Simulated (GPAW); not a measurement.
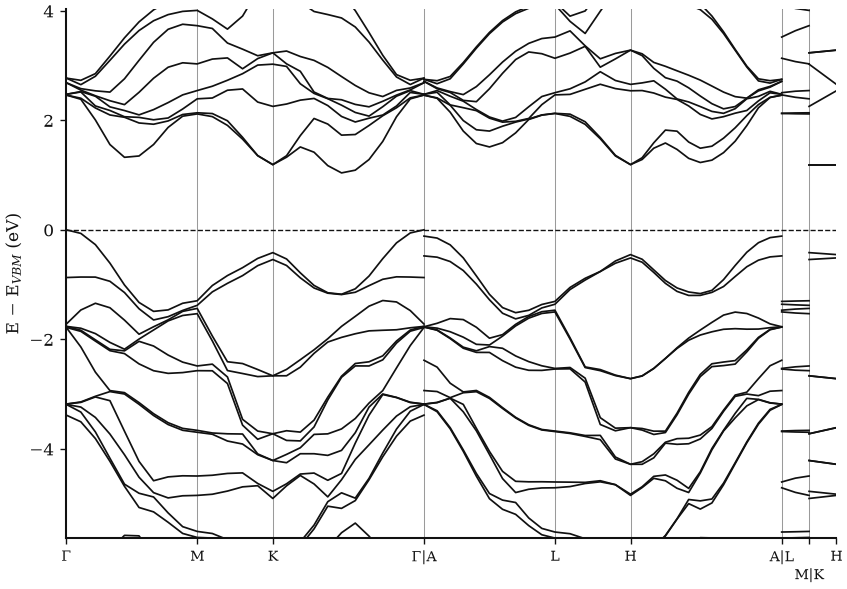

Band structure of WSeS, space group P-3m1 (No. 164), 6 atoms in the cell (a = 3.248 Å, c = 13.459 Å (hexagonal axes)). Method: LDA, the program's PAW data sets (release 1.2.1) made for this functional, no spin polarisation, no spin-orbit coupling, 6×6×2 k mesh, 600 eV cutoff, Fermi-Dirac smearing of 0.05 eV (GPAW 26.7.0). Energies are counted from the top of the valence band.

A semiconductor. The gap along this path is 1.04 eV and indirect, from the valence-band top at Γ to the conduction-band bottom between K and Γ; the smallest direct gap is 1.61 eV, at K. The top valence level at Γ is a single band, not degenerate (spin aside). The top valence band spans 1.5 eV and the lowest conduction band 1.4 eV. The direct gaps are 1.61 eV at K, 1.64 eV at H and 2.46 eV at Γ.

Spin-orbit coupling is left out, which matters for W and Se. LDA, GGA and most meta-GGA functionals understate gaps. The cell is at −6 GPa in this functional. The cell comes from a database of computed structures, and whether it is the stable form of this composition wasn't checked.

The LDA band structure behind this (6 atoms in its input) took 3.2 min (wall time) on one thread of Arm Neoverse V2. The host was shared with other jobs, which can slow a run.
